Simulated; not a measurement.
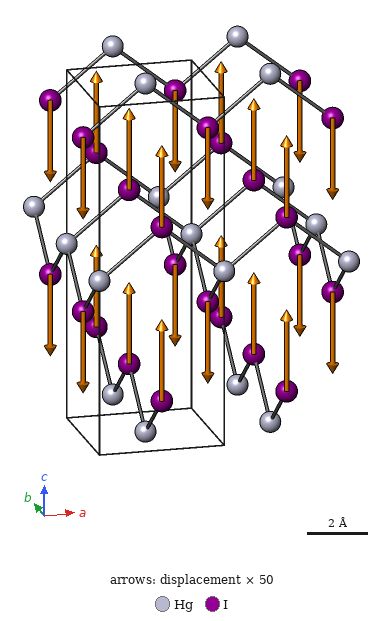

A relaxation of solid HgI$_{2}$ (set up in P4_2/nmc). The starting structure is drawn; orange arrows show the displacements, magnified 50 times.

The picture is a ball-and-stick view of the cell of the calculation, repeated 2 × 2 × 1 with one cell outlined, seen slightly off an axis.

Case: the database's cell, atoms relaxed.

All numbers below come from an electronic-structure code, DFT PBE+D3(BJ), scalar-relativistic, plane waves, PAW. (plane-wave cutoff 420 eV; k-point mesh 6 × 6 × 4; occupations gaussian; smearing width 0.02 eV; no spin polarisation; atoms relaxed in a fixed cell; force threshold 0.01 eV/Å; at most 40 steps)

Q: Which element moves most?

A: Iodine: up to 0.058 Å, against 0.000 Å for mercury.

Q: Describe the change and its energy.

A: The largest moves, 0.058 Å, are those of I atoms. Hg stays in place. The lattice vectors keep their values. Among the contacts that change: Hg–I 2.789 → 2.825 Å. The space group stays P4_2/nmc (No. 137). The energy falls by 6.4 meV per atom in 3 geometry steps. Largest force component: 0.33 eV/Å at the start, 0.00053 eV/Å at the end.

Run time: the PBE+D3(BJ) relaxation behind this (6 atoms in its input) took 86 s on one thread of Intel Xeon Platinum 8375C (Ice Lake). The command was `dft run input.yaml --threads 1 --pin off --max-ram 2560MiB --backend cpu --events-out ev --progress --plain --runs-dir out`. The host was shared, so the time is rough. The program was a development build.
